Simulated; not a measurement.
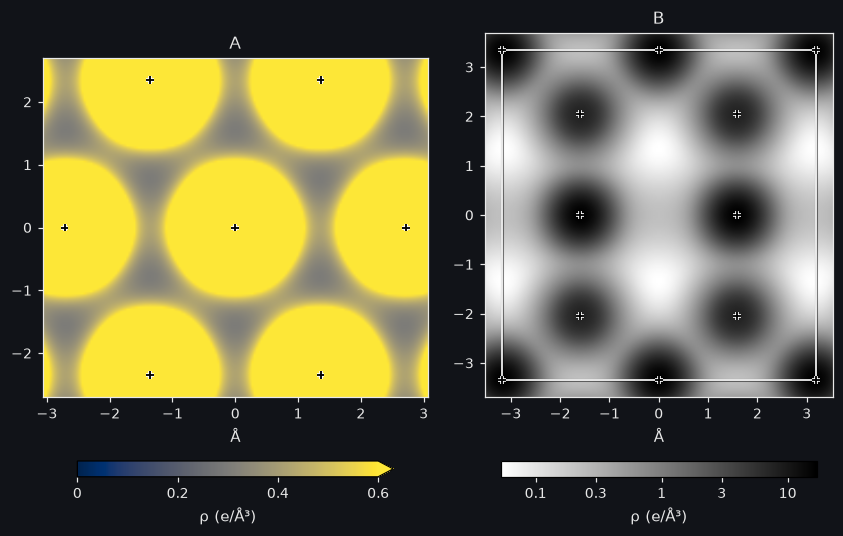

The valence pseudo-density of 2 systems, each on a plane through atoms (crosses mark nuclei in the plane).

Level of theory: Kohn-Sham DFT of a periodic cell, PBEsol, built-in PAW.

System 1: SnO2, the (001) plane of the conventional cell. Space group Imma; a cell that goes back to a database of computed crystals (as listed there, or changed since), not necessarily the ambient phase; computed pressure about 6 GPa in this cell.

System 2: Pt, the (111) plane of the conventional cell. Space group Fm-3m; computed pressure about 20 GPa in this cell.

```cif
data_structure
_symmetry_space_group_name_H-M 'P 1'
_symmetry_Int_Tables_number 1
_cell_length_a 3.8417
_cell_length_b 3.8417
_cell_length_c 3.8417
_cell_angle_alpha 90.000
_cell_angle_beta 90.000
_cell_angle_gamma 90.000
_cell_volume 56.70
loop_
_atom_site_label
_atom_site_type_symbol
_atom_site_fract_x
_atom_site_fract_y
_atom_site_fract_z
_atom_site_occupancy
Pt1 Pt 0.00000 0.00000 0.00000 1
Pt2 Pt 0.50000 0.50000 0.00000 1
Pt3 Pt 0.50000 0.00000 0.50000 1
Pt4 Pt 0.00000 0.50000 0.50000 1
```

### Match each panel to its system.

Panel A is system 2, Pt: the plane holds Pt. Pt–Pt (2.72 Å): the density is about 0.42 e/Å³ at the midpoint. Panel B is system 1, SnO2: the plane holds Sn and O. Sn–O (2.05 Å): ρ at the midpoint is about 0.68 e/Å³.

Wall times: PBEsol cell relaxation, 3.8 s on 2 threads; PBEsol single point (12 atoms), 12 s on 4 threads. They ran on Arm Neoverse V1. Launch command of the longer: `dft run input.yaml --threads 4 --pin off --max-ram 11264MiB --backend cpu --events-out ev --progress --plain --runs-dir out`. The times give a sense of scale, and aren't a controlled comparison. The hosts were shared, and the program was a development build.
